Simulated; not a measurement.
## W₁₆S: geometry relaxation (part 2 of 2)

Continued. System: W₁₆S (slab, 17 atoms in the cell). Method: DFT PBE, scalar-relativistic, plane waves, PAW, PAW set soft_1, no spin polarisation; cutoff 420 eV, 4×4×1 k-mesh, Gaussian smearing of 0.1 eV. The structure derives from an entry of the Crystallography Open Database. The input holds or restrains some coordinates.

Geometry of the input (Å; fractional positions):
```
6.3674  0.0000  0.0000
0.0000  6.3674  0.0000
0.0000  0.0000  20.1426
W  0.2500  0.2500  0.1986
W  0.2500  0.7500  0.1986
W  0.7500  0.2500  0.1986
W  0.7500  0.7500  0.1986
W  0.0000  0.0000  0.2776
W  0.0000  0.5000  0.2776
W  0.5000  0.0000  0.2776
W  0.5000  0.5000  0.2776
W  0.2500  0.2500  0.3599
W  0.2500  0.7500  0.3599
W  0.7500  0.2500  0.3599
W  0.7500  0.7500  0.3599
W  0.0000  0.0000  0.4291
W  0.0000  0.5000  0.4291
W  0.5000  0.0000  0.4291
W  0.5000  0.5000  0.4291
S  0.0625  0.0625  0.5345
```

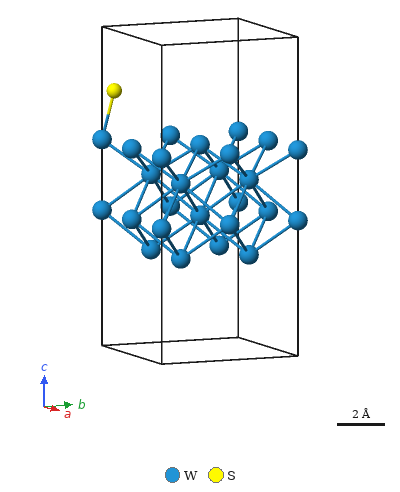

*The geometry at step 2 of the log (ball-and-stick view of the cell of the calculation, with the vacuum cut short, seen slightly off an axis).*

Output, continued:
```
  k-point 0: bands = ["-69.6673", "-69.6082", "-69.6008", "-69.5961", "-69.5908", "-69.5897", "-69.5807", "-69.5613", "-69.5235", "-69.5219", "-69.4953", "-69.4836", "-69.4816", "-69.4788", "-69.4612", "-69.3978", "-34.4231", "-34.4183", "-34.4106", "-34.4069", "-34.3650", "-34.3596", "-34.1130", "-34.0981", "-34.0917", "-34.0716", "-34.0667", "-34.0616", "-34.0579", "-34.0570", "-34.0257", "-34.0187", "-33.9071", "-33.9064", "-33.8274", "-33.8269", "-33.7926", "-33.7163", "-33.7101", "-33.7092", "-33.7033", "-33.6563", "-33.6546", "-33.6524", "-33.6524", "-33.6071", "-33.6038", "-33.5826", "-33.5808", "-33.5736", "-33.5722", "-33.5586", "-33.5487", "-33.4678", "-33.4676", "-33.4056", "-33.3492", "-33.3349", "-33.2795", "-33.2794", "-33.2613", "-33.2567", "-33.2317", "-33.2257", "-7.9502", "-4.0745", "-1.7286", "-1.3073", "-1.3062", "-1.1495", "-1.1489", "-0.8289", "-0.8067", "-0.6596", "-0.3770", "-0.0318", "0.0277", "0.2856", "0.2869", "0.3229", "0.7832", "1.0246", "1.0968", "1.1122", "1.1242", "1.1901", "1.4905", "1.5472", "1.5669", "1.5711", "1.6812", "1.6956", "1.8325", "1.8400", "1.9132", "2.3277", "2.3305", "2.4072", "3.0043", "3.0189", "3.4083", "3.4085", "3.4113", "3.4300", "3.5385", "3.5574", "3.6210", "3.6216", "3.8681", "3.8843", "3.9610", "3.9679", "3.9965", "4.2791", "4.3185", "4.4742", "4.5243", "4.9070", "5.0052", "5.1540", "5.1557", "5.3349", "5.3670", "5.7119", "5.7128", "5.8378", "6.0055", "6.0587", "6.1315", "6.1624", "6.1649", "6.5728", "6.7363", "6.7398", "6.8408", "6.8887", "6.8983", "6.9254"]
  k-point 1: bands = ["-69.6613", "-69.6192", "-69.6052", "-69.5925", "-69.5868", "-69.5839", "-69.5797", "-69.5610", "-69.5362", "-69.5238", "-69.4925", "-69.4852", "-69.4831", "-69.4796", "-69.4450", "-69.4038", "-34.4003", "-34.3908", "-34.3837", "-34.3663", "-34.3307", "-34.3201", "-34.1916", "-34.1405", "-34.1129", "-34.1067", "-34.0997", "-34.0553", "-34.0472", "-34.0283", "-34.0086", "-33.9987", "-33.9522", "-33.8806", "-33.8718", "-33.8220", "-33.8010", "-33.7780", "-33.7510", "-33.7404", "-33.7338", "-33.7017", "-33.6584", "-33.6520", "-33.6479", "-33.6398", "-33.5634", "-33.5628", "-33.5467", "-33.5396", "-33.5167", "-33.5039", "-33.4997", "-33.4845", "-33.4629", "-33.3735", "-33.3550", "-33.3266", "-33.2973", "-33.2842", "-33.2793", "-33.2593", "-33.2527", "-33.2337", "-7.9471", "-3.7453", "-1.8042", "-1.5231", "-1.0386", "-0.9704", "-0.8327", "-0.6798", "-0.6139", "-0.5029", "-0.2855", "-0.1561", "0.1155", "0.2793", "0.3030", "0.4343", "0.8714", "0.9349", "1.0028", "1.0230", "1.0769", "1.2868", "1.3610", "1.5044", "1.5704", "1.5980", "1.6685", "1.7499", "1.8398", "1.8988", "1.9677", "2.0472", "2.2972", "2.6865", "2.7752", "2.8659", "2.8962", "2.9616", "3.2132", "3.4971", "3.5296", "3.5600", "3.6579", "3.7096", "3.7988", "3.8229", "3.9649", "4.0831", "4.1695", "4.1845", "4.2263", "4.2779", "4.3614", "4.4936", "4.6599", "4.8000", "5.0387", "5.1009", "5.2158", "5.5220", "5.6745", "5.7900", "5.8141", "5.9052", "5.9982", "6.0473", "6.1319", "6.1882", "6.2391", "6.2857", "6.3789", "6.4200", "6.6275", "6.6769"]
  k-point 2: bands = ["-69.6504", "-69.6344", "-69.6053", "-69.5909", "-69.5838", "-69.5797", "-69.5748", "-69.5636", "-69.5492", "-69.5243", "-69.4892", "-69.4873", "-69.4828", "-69.4812", "-69.4231", "-69.4187", "-34.3730", "-34.3623", "-34.3116", "-34.3028", "-34.2833", "-34.2645", "-34.2225", "-34.2073", "-34.2059", "-34.1914", "-34.1038", "-34.1015", "-34.0433", "-34.0375", "-33.9633", "-33.9557", "-33.9411", "-33.9404", "-33.8391", "-33.8363", "-33.8045", "-33.7810", "-33.7642", "-33.7617", "-33.7504", "-33.7404", "-33.7205", "-33.7137", "-33.6422", "-33.6362", "-33.5574", "-33.5393", "-33.5157", "-33.5106", "-33.5000", "-33.4853", "-33.4467", "-33.4299", "-33.3911", "-33.3786", "-33.3641", "-33.3488", "-33.3193", "-33.3033", "-33.2934", "-33.2877", "-33.2570", "-33.2313", "-7.9439", "-2.8731", "-2.8464", "-1.1536", "-1.1363", "-0.4716", "-0.4039", "-0.3341", "-0.3178", "-0.2994", "-0.2862", "0.0889", "0.1052", "0.3164", "0.3769", "0.4175", "0.4290", "0.5006", "0.5332", "0.9060", "1.1865", "1.3503", "1.4235", "1.5221", "1.5642", "1.8538", "1.8764", "1.8884", "1.9913", "2.0979", "2.1250", "2.1354", "2.2603", "2.3746", "2.4748", "2.5140", "2.8187", "2.8943", "2.9960", "3.0513", "3.1607", "3.2342", "3.4224", "3.4597", "3.7308", "3.7725", "3.9582", "3.9694", "3.9872", "4.0385", "4.0411", "4.1351", "4.1463", "4.5599", "4.8658", "4.9560", "4.9635", "5.0249", "5.0426", "5.1929", "5.3181", "5.4937", "5.5501", "5.7996", "5.8685", "5.9660", "5.9820", "6.0333", "6.2666", "6.4113", "6.5067", "6.5138", "6.5194", "6.5729"]
  k-point 6: bands = ["-69.6382", "-69.6270", "-69.6256", "-69.6028", "-69.5784", "-69.5721", "-69.5716", "-69.5483", "-69.5453", "-69.5432", "-69.5158", "-69.5057", "-69.4599", "-69.4507", "-69.4310", "-69.4232", "-34.2630", "-34.2555", "-34.2551", "-34.2476", "-34.2416", "-34.2415", "-34.2268", "-34.2239", "-34.1653", "-34.1559", "-34.1513", "-34.1487", "-34.0543", "-34.0465", "-34.0395", "-34.0348", "-33.9699", "-33.9624", "-33.9482", "-33.9444", "-33.8340", "-33.8313", "-33.8205", "-33.8165", "-33.7129", "-33.7051", "-33.6888", "-33.6877", "-33.5552", "-33.5505", "-33.5490", "-33.5463", "-33.5367", "-33.5319", "-33.5136", "-33.5129", "-33.4421", "-33.4327", "-33.4298", "-33.3973", "-33.3446", "-33.3265", "-33.3127", "-33.3097", "-33.2773", "-33.2625", "-33.2381", "-33.2311", "-7.9394", "-1.8304", "-1.8221", "-1.8055", "-1.7993", "-0.1010", "-0.0075", "-0.0051", "0.0073", "0.4110", "0.4432", "0.4449", "0.6743", "0.6931", "0.7038", "0.7224", "0.7415", "0.8988", "0.9080", "0.9209", "0.9270", "1.2275", "1.2601", "1.4561", "1.4848", "1.4871", "1.4894", "1.4909", "1.5250", "1.7819", "1.7836", "1.7929", "1.7971", "1.8623", "2.1358", "2.2083", "2.3140", "2.3178", "2.3255", "2.3783", "2.7030", "2.7605", "2.7704", "2.9025", "3.4185", "3.4433", "3.4778", "3.4958", "4.0049", "4.0311", "4.1200", "4.1225", "4.1462", "4.1538", "4.2935", "4.3026", "4.6212", "4.8324", "5.0007", "5.0175", "5.3229", "5.5882", "5.6815", "5.6846", "5.6963", "5.8723", "5.8733", "6.5332", "6.6495", "6.6556", "6.6566", "6.6720", "6.6787", "6.7496"]
--- Relaxed structure (3 steps of the walk, 3 accepted, 0 SCFs on fresh bases) ---
  F+E_penalty+E_count = -167057.53437936 eV   max|allowed force component| = 2.299e-2 eV/Å
  atoms:
    - { symbol: W, position: [0.25, 0.25, 0.1985843164] }
    - { symbol: W, position: [0.25, 0.7499999999999999, 0.1985843164] }
    - { symbol: W, position: [0.7499999999999999, 0.25, 0.1985843164] }
    - { symbol: W, position: [0.7499999999999999, 0.7499999999999999, 0.1985843164] }
    - { symbol: W, position: [0.0, 0.0, 0.2776134068] }
    - { symbol: W, position: [0.0, 0.5, 0.2776134068] }
    - { symbol: W, position: [0.5, 0.0, 0.2776134068] }
    - { symbol: W, position: [0.5, 0.5, 0.2776134068] }
    - { symbol: W, position: [0.25, 0.25, 0.3599451808] }
    - { symbol: W, position: [0.25, 0.7499999999999999, 0.3599451808] }
    - { symbol: W, position: [0.7499999999999999, 0.25, 0.3599451808] }
    - { symbol: W, position: [0.7499999999999999, 0.7499999999999999, 0.3599451808] }
    - { symbol: W, position: [0.0, 0.0, 0.4290700903] }
    - { symbol: W, position: [0.0, 0.5, 0.4290700903] }
    - { symbol: W, position: [0.5, 0.0, 0.4290700903] }
    - { symbol: W, position: [0.5, 0.5, 0.4290700903] }
    - { symbol: S, position: [0.0625, 0.0625, 0.5348621368959864] }
```

Trajectory as extended XYZ (Å, eV, eV/Å), 3 frames, from step=1 to step=3:
```
17
Lattice="6.3674 0.0000 0.0000 0.0000 6.3674 0.0000 0.0000 0.0000 20.1426" Properties=species:S:1:pos:R:3:forces:R:3 step=1 energy=-167057.53399
W     1.5918    1.5918    4.0000    0.0255   0.0255   2.1177
W     1.5918    4.7755    4.0000    0.0242  -0.0214   2.1198
W     4.7755    1.5918    4.0000   -0.0214   0.0242   2.1198
W     4.7755    4.7755    4.0000   -0.0414  -0.0414   2.1073
W     0.0000    0.0000    5.5918   -0.0018  -0.0018  -2.2889
W     0.0000    3.1837    5.5918   -0.0040   0.0222  -2.0197
W     3.1837    0.0000    5.5918    0.0222  -0.0040  -2.0197
W     3.1837    3.1837    5.5918    0.0322   0.0322  -2.4693
W     1.5918    1.5918    7.2502    0.4260   0.4260  -0.6295
W     1.5918    4.7755    7.2502    0.5349  -0.4575  -0.3949
W     4.7755    1.5918    7.2502   -0.4575   0.5349  -0.3949
W     4.7755    4.7755    7.2502   -0.6823  -0.6823  -0.3285
W     0.0000    0.0000    8.6426   -0.1839  -0.1839   2.0398
W     0.0000    3.1837    8.6426    0.0214   0.0933   0.0730
W     3.1837    0.0000    8.6426    0.0933   0.0214   0.0730
W     3.1837    3.1837    8.6426   -0.0446  -0.0446  -0.2328
S     0.3980    0.3980   10.7660    0.2572   0.2572   0.1256
17
Lattice="6.3674 0.0000 0.0000 0.0000 6.3674 0.0000 0.0000 0.0000 20.1426" Properties=species:S:1:pos:R:3:forces:R:3 step=2 energy=-167057.53438
W     1.5918    1.5918    4.0000    0.0255   0.0255   2.1172
W     1.5918    4.7755    4.0000    0.0240  -0.0213   2.1189
W     4.7755    1.5918    4.0000   -0.0213   0.0240   2.1189
W     4.7755    4.7755    4.0000   -0.0411  -0.0411   2.1065
W     0.0000    0.0000    5.5918   -0.0018  -0.0018  -2.2844
W     0.0000    3.1837    5.5918   -0.0040   0.0222  -2.0190
W     3.1837    0.0000    5.5918    0.0222  -0.0040  -2.0190
W     3.1837    3.1837    5.5918    0.0319   0.0319  -2.4675
W     1.5918    1.5918    7.2502    0.4221   0.4221  -0.6264
W     1.5918    4.7755    7.2502    0.5309  -0.4538  -0.3934
W     4.7755    1.5918    7.2502   -0.4538   0.5309  -0.3934
W     4.7755    4.7755    7.2502   -0.6773  -0.6773  -0.3274
W     0.0000    0.0000    8.6426   -0.1589  -0.1589   2.1676
W     0.0000    3.1837    8.6426    0.0223   0.0920   0.0765
W     3.1837    0.0000    8.6426    0.0920   0.0223   0.0765
W     3.1837    3.1837    8.6426   -0.0447  -0.0447  -0.2298
S     0.3980    0.3980   10.7735    0.2319   0.2319  -0.0227
17
Lattice="6.3674 0.0000 0.0000 0.0000 6.3674 0.0000 0.0000 0.0000 20.1426" Properties=species:S:1:pos:R:3:forces:R:3 step=3 energy=-167057.53438
W     1.5918    1.5918    4.0000    0.0254   0.0254   2.1172
W     1.5918    4.7755    4.0000    0.0239  -0.0213   2.1189
W     4.7755    1.5918    4.0000   -0.0213   0.0239   2.1189
W     4.7755    4.7755    4.0000   -0.0410  -0.0410   2.1065
W     0.0000    0.0000    5.5918   -0.0018  -0.0018  -2.2847
W     0.0000    3.1837    5.5918   -0.0040   0.0222  -2.0189
W     3.1837    0.0000    5.5918    0.0222  -0.0040  -2.0189
W     3.1837    3.1837    5.5918    0.0320   0.0320  -2.4672
W     1.5918    1.5918    7.2502    0.4223   0.4223  -0.6262
W     1.5918    4.7755    7.2502    0.5311  -0.4539  -0.3932
W     4.7755    1.5918    7.2502   -0.4539   0.5311  -0.3932
W     4.7755    4.7755    7.2502   -0.6775  -0.6775  -0.3272
W     0.0000    0.0000    8.6426   -0.1589  -0.1589   2.1680
W     0.0000    3.1837    8.6426    0.0223   0.0920   0.0764
W     3.1837    0.0000    8.6426    0.0920   0.0223   0.0764
W     3.1837    3.1837    8.6426   -0.0447  -0.0447  -0.2299
S     0.3980    0.3980   10.7735    0.2319   0.2319  -0.0230
```

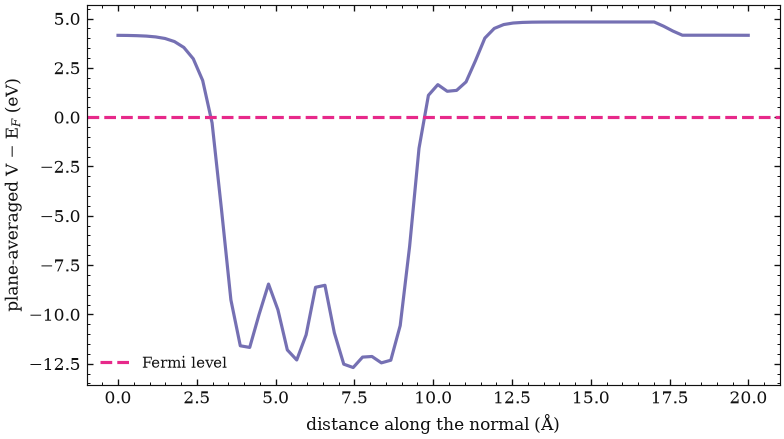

*Plane average of the electrostatic potential energy of an electron across the cell, from the Fermi level.*

The vacuum level lies 4.83 eV above the Fermi level on the upper side and 4.16 eV on the lower.

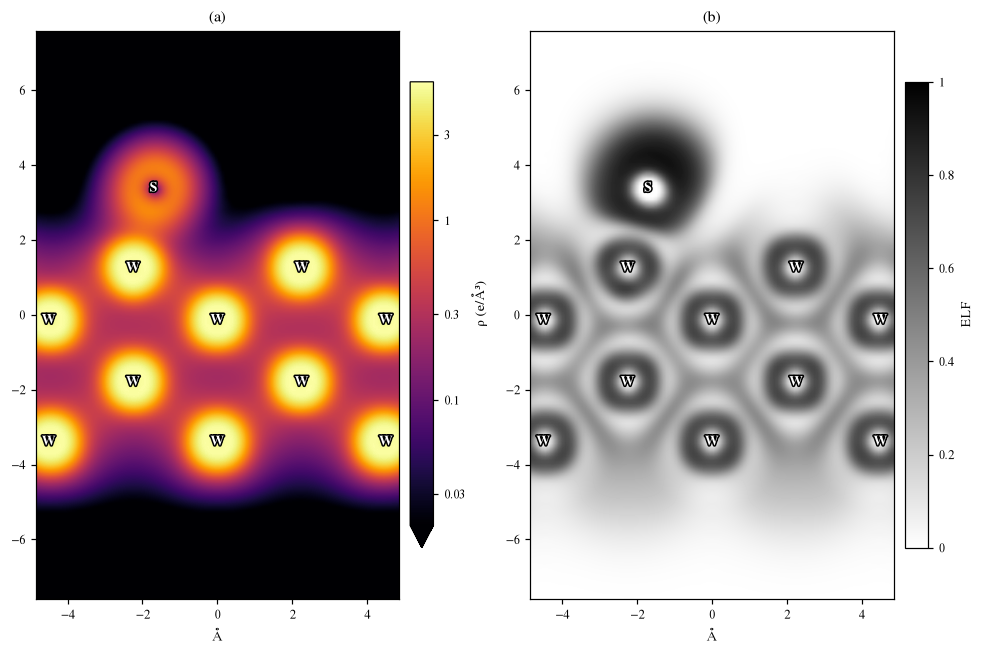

*(a) valence charge density (pseudo); (b) ELF on the (11̄0) plane of the calculation cell, a cut from vacuum to vacuum.*

W–S (2.20 Å): ρ is about 0.91 e/Å³ halfway; the ELF is about 0.45 at the midpoint. W–W (2.65 Å): ρ is about 0.51 e/Å³ halfway; the ELF is about 0.40 at the midpoint (no localised pair between them). W–W (2.76 Å): ρ at the midpoint is about 0.43 e/Å³; the ELF is about 0.45 at the midpoint (no shared electron pair). The density dies away to nearly zero in the vacuum. The strong features right at W lie inside the PAW spheres (semicore, d or f shells) and say nothing about bonding. The fields are those of the smooth PAW valence density.

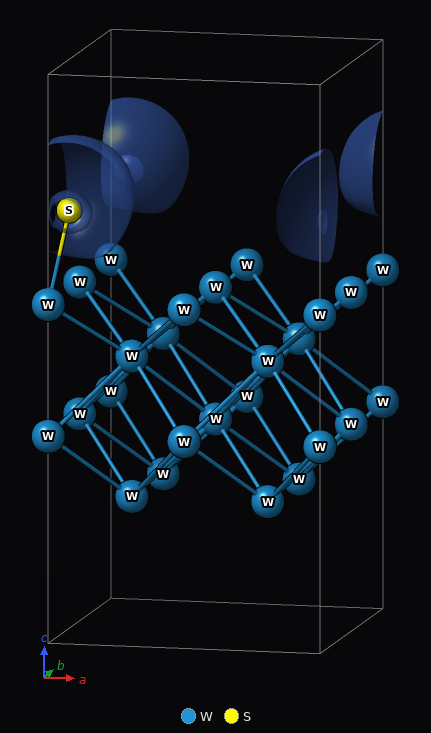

*Isosurface of the electron localisation function at 0.6 (blue), seen slightly off an axis. Core shells and regions of very low density are left out. Sticks mark near contacts.*

Values along some short contacts: W–S (2.20 Å): the ELF is about 0.45 at the midpoint. W–W (2.65 Å): the ELF is about 0.40 at the midpoint; no shared electron pair.

Results in brief:

| quantity | value |
| --- | --- |
| outcome | converged under the restraints of the input |
| electrons treated | 230 |
| free energy | −167057.5344 eV |
| work function, top face | 4.83 eV |
| work function, bottom face | 4.16 eV |
| Fermi energy | 4.162 eV |
| gap on the k-point mesh | none (metallic) |
| final volume | 816.66 Å³ |
| work function (upper face) | 4.83 eV |
| largest force (length of the vector) at the end, held atoms and coordinates included | 2.468 eV/Å |
| wall time | 54 s (CPU time 3.5 min) |
| peak memory | 2.5 GiB |

Warnings of the run: the exchange-correlation potential is rough where the density is thin. Spin–orbit coupling is left out, which matters for W.

Hardware used: 4 threads of Intel Xeon Platinum 8259CL (Skylake/Cascade Lake). The host was shared, and the program was a development build.
